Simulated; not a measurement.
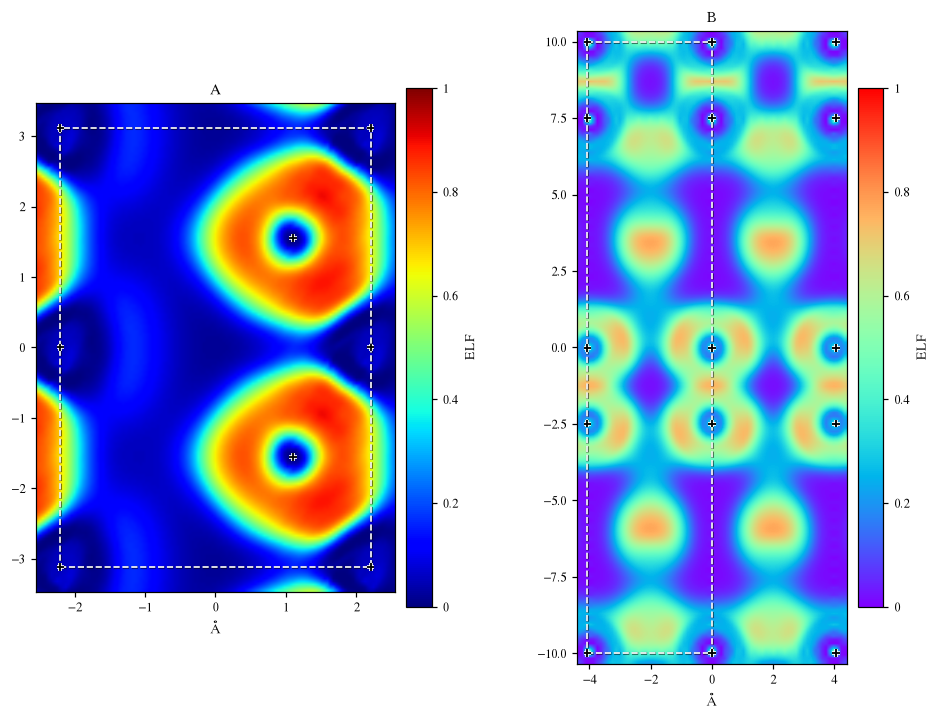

The ELF of 2 systems, each on a plane through atoms (crosses mark nuclei in the plane).

These are results of DFT PBE, scalar-relativistic, plane waves, PAW, not measurements.

System 1: AlN, the (110) plane of the conventional cell. Space group F-43m; a cell that goes back to a database of computed crystals (as listed there, or changed since), not necessarily the ambient phase.

```xyz
8
Lattice="4.4032 0.0000 0.0000 0.0000 0.0000 -4.4032 0.0000 4.4032 0.0000" Properties=species:S:1:pos:R:3 pbc="T T T"
Al    2.2016    0.0000   -2.2016
Al    0.0000    2.2016   -2.2016
Al    0.0000    0.0000    0.0000
Al    2.2016    2.2016    0.0000
N     3.3024    1.1008   -3.3024
N     1.1008    3.3024   -3.3024
N     1.1008    1.1008   -1.1008
N     3.3024    3.3024   -1.1008
```

System 2: GaAs (interface cell), the (010) plane of the calculation cell. 

```
CELL_PARAMETERS angstrom
4.06260 0.00000 0.00000
-2.03130 3.51832 0.00000
0.00000 0.00000 19.98095
ATOMIC_POSITIONS crystal
Ga 0.00000 0.00000 0.00005
As 0.66667 0.33333 0.21014
As 0.33333 0.66667 0.04410
Ga 0.33333 0.66667 0.16663
Ga 0.66667 0.33333 0.33282
As 0.00000 0.00000 0.37543
As 0.00000 0.00000 0.49957
Ga 0.66667 0.33333 0.70837
Ga 0.33333 0.66667 0.54218
As 0.33333 0.66667 0.66486
As 0.66667 0.33333 0.83090
Ga 0.00000 0.00000 0.87495
```

> Which map belongs to which system?

Panel A is system 1, AlN: the plane holds Al and N. Al–N (1.91 Å): the ELF peaks at about 0.90 in the valence shell of N, 0.8 Å from its nucleus, and is about 0.85 at the midpoint. Panel B is system 2, GaAs: the plane holds Ga and As. As–As (2.48 Å): the ELF peaks at about 0.75 between the atoms.

Wall time of the runs: PBE single point (2 atoms), 22 s on one thread of Arm Neoverse V1; PBE cell relaxation (12 atoms), 45 s on 4 threads of Arm Neoverse V2. Launch command of the longer: `dft run input.yaml --threads 4 --pin off --max-ram 12288MiB --backend cpu --events-out ev --progress --plain --runs-dir out`. This isn't a like-for-like benchmark. The hosts were shared, and the program was a development build.
